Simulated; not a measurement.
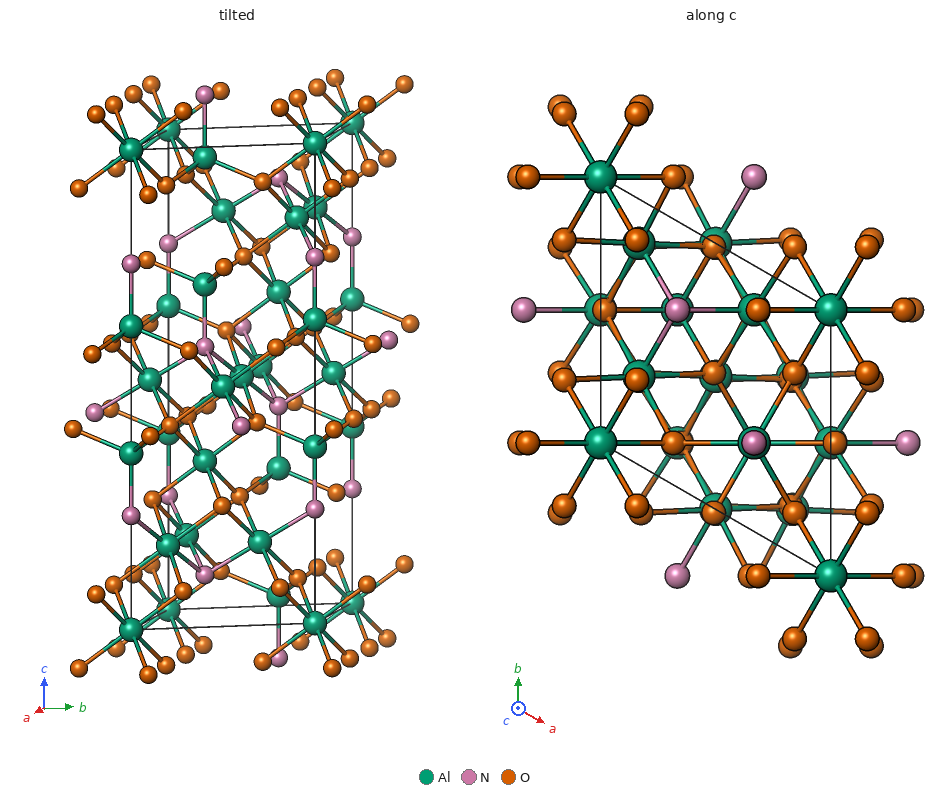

The crystal in a ball-and-stick representation, seen slightly off an axis and along the c axis. Thin lines show the conventional unit cell, with boundary atoms drawn in all their periodic places. Some atoms of the next cells are drawn as well.

Al3NO3, space group R-3m (No. 166), a = 5.617 Å, b = 5.617 Å, c = 13.953 Å, α = 90.00°, β = 90.00°, γ = 120.00°. Provenance: a structure listed in the Materials Project. Earlier steps of the study, as a rule a relaxation of our own, may have changed the cell and positions, so they can lie some per cent off the listed ones. The program was used for an electronic-structure calculation on it.

This one geometry was computed with an electronic-structure code (DFT, plane waves, PAW) at four levels of theory: r2SCAN, HSE06, PBE0 and PBE. It was relaxed beforehand with r2SCAN.

Which level gives the highest pressure at this volume, and what does that say about its equilibrium volume?

Answer. Highest: PBE (6.6 GPa), which points to the largest equilibrium volume. Lowest, with the smallest volume: HSE06 (-0.9 GPa) and PBE0 (-0.9 GPa). Levels within 0.5 GPa of each other can't be told apart.

How does the band gap change with the level of theory?

Answer. PBE: a gap of 4.28 eV, direct; r2SCAN: a gap of 5.00 eV, direct; HSE06: a gap of 5.86 eV, direct; PBE0: a gap of 6.60 eV, direct.

Collect the results in a table.

Answer.
| level | cutoff (eV) | k-mesh of the run's cell | gap (eV) | pressure (GPa) |
| --- | --- | --- | --- | --- |
| r2SCAN | 500 | 6×6×6 | 5.00 | 0.0 |
| HSE06 | 420 | 4×4×4 | 5.86 | -0.9 |
| PBE0 | 420 | 4×4×4 | 6.60 | -0.9 |
| PBE | 420 | 6×6×6 | 4.28 | 6.6 |

Gaps are taken on the k-mesh, the band path or extra points of each run.

Wall time of the runs with 14 atoms in the input: PBE band structure, 6.7 s; r2SCAN single point, 9.4 s; HSE06 single point, 51 s; PBE0 single point, 54 s. They ran on one NVIDIA H100 GPU, with 2 threads of AMD EPYC 7R13 (Zen 3). This isn't a like-for-like benchmark. The hosts were shared, and the program was a development build.
